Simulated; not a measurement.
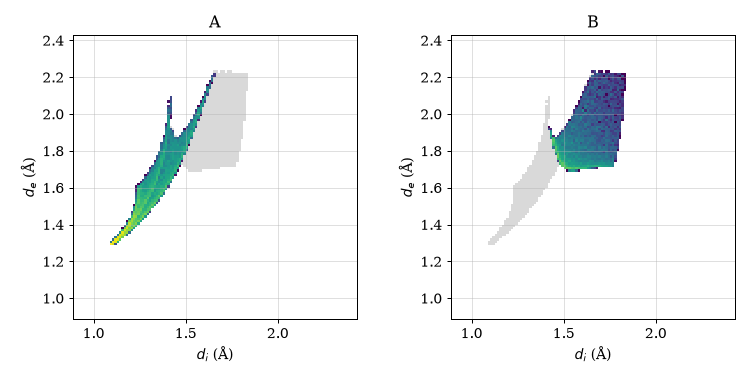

Fingerprint plots of the Hirshfeld surface computed for one Si2 unit (covalently bonded non-metal atoms) in TbSi$_{2}$Ru$_{2}$ (I4/mmm, No. 139), each panel colouring one kind of contact over the whole plot in grey. The kinds are Si···Ru, Si···Tb, in shuffled order.

The surface is where the fragment's share of the procrystal density (the sum of the densities of spherically averaged neutral Hartree-Fock atoms) equals one half. d_i and d_e are the distances from the surface to the nearest nucleus inside and outside. From Rb on the atoms have core potentials, so only their outer electrons count.

Origin of the cell: coordinates from a relaxation with DFT, PAW plane waves, pbe.

```
Ru Tb Si
1.0
     4.17538    0.00000    0.00000
     0.00000    4.17538    0.00000
     0.00000    0.00000    9.63844
Ru Tb Si
4 2 4
Direct
  0.50000 0.00000 0.25000
  0.00000 0.50000 0.25000
  0.00000 0.50000 0.75000
  0.50000 0.00000 0.75000
  0.50000 0.50000 0.00000
  0.00000 0.00000 0.50000
  0.50000 0.50000 0.36868
  0.00000 0.00000 0.13132
  0.00000 0.00000 0.86868
  0.50000 0.50000 0.63132
```

### Which panel shows which contact, and what share of the surface does each take?

A: Si···Ru, 69 % of the area, smallest d_i + d_e about 2.4 Å. B: Si···Tb, 31 % of the area, smallest d_i + d_e about 3.2 Å.

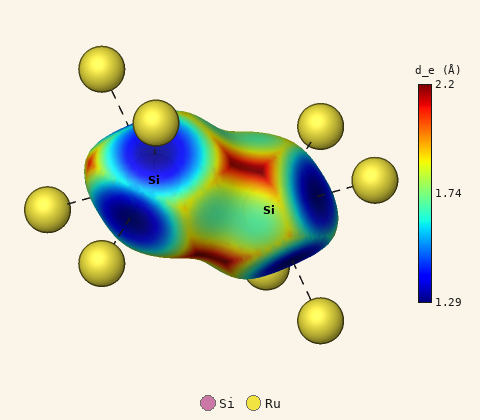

Hirshfeld surface computed for one Si2 unit (covalently bonded non-metal atoms) in TbSi2Ru2 (I4/mmm, No. 139), coloured by d_e. Dashed lines lead to the closest neighbours outside.

Run time: the run behind this (5 atoms in its input) took 9.9 min of wall time on 2 threads of Arm Neoverse V2, with a peak memory of 0.76 GiB. Command: `dft run input.yaml --threads 2 --pin off --max-ram 4096MiB --backend cpu --events-out ev --progress --plain --runs-dir out`. The host was shared, so the time is rough. The program was a development build.
